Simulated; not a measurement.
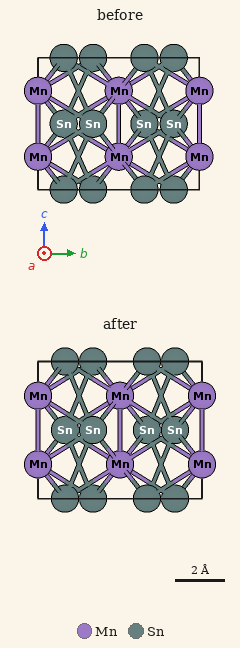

The structure of a crystal of MnSn2 (set up in I4/mcm) before (top) and after (bottom) a relaxation, at one scale.

The picture is a ball-and-stick view of the conventional cell (2 times the calculation's cell), seen along the a axis. Lengths and directions refer to the drawn axes.

Level of theory: DFT r2SCAN, scalar-relativistic, plane waves, PAW.

Input
```yaml
crystal:
  lattice:
    - [-3.323, 3.323, 2.7125]
    - [3.323, -3.323, 2.7125]
    - [3.323, 3.323, -2.7125]
  atoms:
    - { symbol: Mn, position: [0.75, 0.75, 0.0], spin: 3.86 }
    - { symbol: Mn, position: [0.25, 0.25, 0.0], spin: 3.86 }
    - { symbol: Sn, position: [0.159, 0.659, 0.818] }
    - { symbol: Sn, position: [0.659, 0.841, 0.5] }
    - { symbol: Sn, position: [0.841, 0.341, 0.182] }
    - { symbol: Sn, position: [0.341, 0.159, 0.5] }
basis:
  ecutwfc: 500
kpoints:
  mp_grid: { grid: [8, 8, 8] }
hamiltonian:
  xc: r2scan
scf:
  occupations: { method: gaussian, width: 0.1 }
output:
  forces: true
  stress: true
  eigenvalues: true
  populations: true
magnetization:
  spin_polarized: true
relax:
  adjacent_minimum: "off"
  f_tol: 0.005
  max_steps: 80
  cell: { stress_tol: 0.05 }
```

Run as
```bash
dft run input.yaml --threads 2 --pin off --max-ram 5120MiB --backend cpu --events-out ev --progress --plain --runs-dir out
```

### Summarise the run.

The run was cut off at its time limit before the program reported convergence, but its last step already meets the force threshold: the largest component is 0.0027 eV/Å against 0.005 eV/Å. The pressure is within 0.03 GPa of its target. The largest moves relative to the cell, 0.052 Å, are those of Sn3, Sn4, Sn5 and Sn6. Sn5 goes along [−1 −1 0]. Mn stays in place. The drawn cell changes as follows: a = b 6.646 → 6.750 Å (+1.6 %), c 5.425 → 5.647 Å (+4.1 %); the volume changes by +7.4 %. Among the contacts that change: Sn3–Sn5 2.989 → 3.140 Å, Mn1–Mn2 2.712 → 2.824 Å, Sn3–Sn5 (another image) 3.207 → 3.262 Å, Mn1–Sn3 2.845 → 2.891 Å. The space group stays I4/mcm (No. 140). After 5 accepted moves (6 points after the start) the energy has fallen by 76.8 meV per cell of the calculation. The largest force component goes from 0.24 to 0.0027 eV/Å. The pressure goes from 1.71 to 0.03 GPa. The line search rejected the trial step at point 5 of the run, counted from 0. Cost: 9.1 min on 2 threads of Arm Neoverse V2, on a shared host, peak memory 1.2 GiB.
